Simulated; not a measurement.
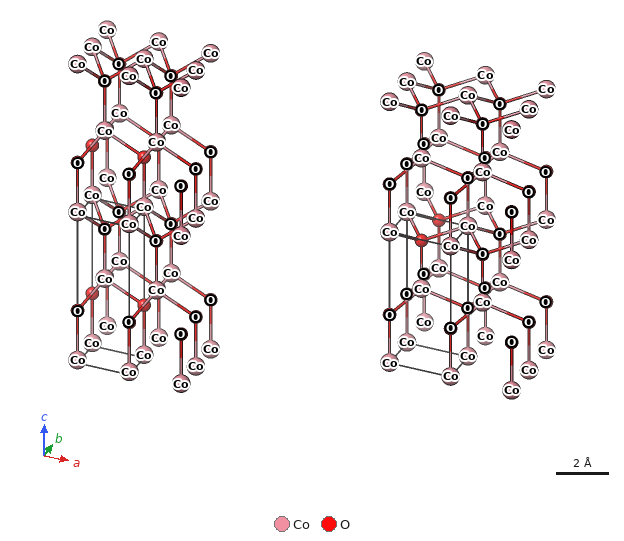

Two geometries of a crystal of CoO (set up in P3m1), drawn at one scale. One is the start of a relaxation, the other its converged end. A ball-and-stick model of the cell of the calculation, repeated 2 × 2 × 2 with one cell outlined, seen slightly off an axis.

Theory: DFT r2SCAN, scalar-relativistic, plane waves, PAW. Set-up: plane-wave cutoff 500 eV; k-point mesh 12 × 12 × 6; occupations gaussian; smearing width 0.02 eV; no spin polarisation; cell and atoms relaxed; force threshold 0.01 eV/Å; at most 60 steps.

Q: Which one is relaxed?

A: The left one is the relaxed one. Case: no spin polarisation. The largest moves relative to the cell, 0.10 Å, are those of Co and O atoms. Largest moves by element: Co 0.10 Å, O 0.10 Å. Cell: a = b 3.198 → 2.714 Å (−15.1 %), c 5.229 → 5.933 Å (+13.5 %). Volume −18.3 %. Among the contacts that change: Co–O 1.971 → 1.849 Å, Co–O 1.925 → 1.984 Å. Among the angles between lasting bonds that change: Co–O–Co 108.5° → 94.4°, O–Co–O 108.4° → 94.4°, Co–O–Co 110.5° → 122.1°. The space group stays P6_3mc (No. 186). After 10 accepted moves (13 points after the start) the energy has fallen by 0.837 eV per cell of the calculation. Largest force component: 0.083 eV/Å at the start, 0.00043 eV/Å at the end. Pressure: −20.16 GPa at the start and 0.00 GPa at the end. The line search rejected the trial step at point 6 of the run, counted from 0. The SCF was repeated twice at an unchanged geometry on a basis and grid sized afresh for the cell, which shifted the energy by 3.3 meV per cell of the calculation at most.

Limits of the set-up: an element that often carries a moment was run without spin polarisation.

Timing: the r2SCAN cell relaxation behind this (4 atoms in its input) took 13 min (wall time) on one thread of Intel Xeon at 2.5 GHz (Skylake/Cascade Lake), with a peak memory of 0.53 GiB. Command: `dft run input.yaml --threads 1 --pin off --max-ram 2560MiB --backend cpu --events-out ev --progress --plain --runs-dir out`. The host was shared, and the program was a development build.
